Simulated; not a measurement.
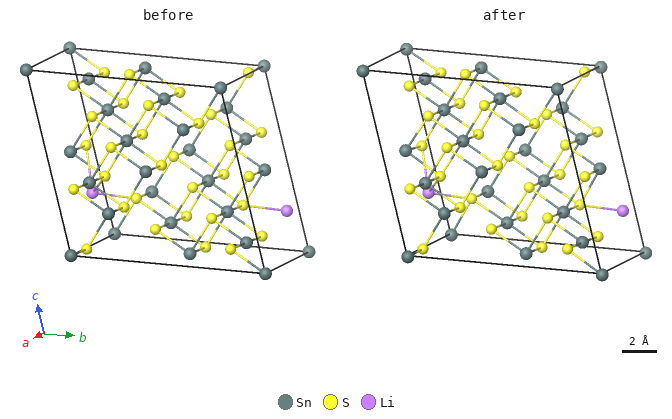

The structure of a defect cell of composition LiSn$_{16}$S$_{32}$ before (left) and after (right) a relaxation, at one scale.

Style: ball-and-stick. Shown: the cell of the calculation, from a free direction.

Case: Li interstitial, charge +0, atoms relaxed at the host's cell.

Level of theory: DFT PBE, scalar-relativistic, plane waves, PAW. Settings: plane-wave cutoff 420 eV; k-point mesh 2 × 2 × 2; occupations gaussian; smearing width 0.01 eV; collinear spin; atoms relaxed in a fixed cell; force threshold 0.025 eV/Å; at most 45 steps.

What changed between the two?

The largest moves, 0.097 Å, are those of Sn atoms. Largest moves by element: Sn 0.097 Å, S 0.086 Å. Li stays in place. The cell stays as it was. Among the contacts that change: Li–S 2.884 → 2.805 Å, S–Sn 2.599 → 2.637 Å, Li–S 2.884 → 2.847 Å, S–Sn 2.599 → 2.574 Å. Among the angles between lasting bonds that change: S–Sn–S 180.0° → 175.4°, S–Sn–S 180.0° → 175.6°, S–Sn–S 90.9° → 86.8°. The energy falls by 0.145 eV per cell of the calculation in 3 accepted moves (4 points after the start). The largest force component goes from 0.59 to 0.015 eV/Å. The line search rejected the trial step at point 1 of the run, counted from 0. The program noted that the starting moments weren't kept. Cost: 13 min on 4 threads of Arm Neoverse V1, on a shared host, peak memory 7.6 GiB.
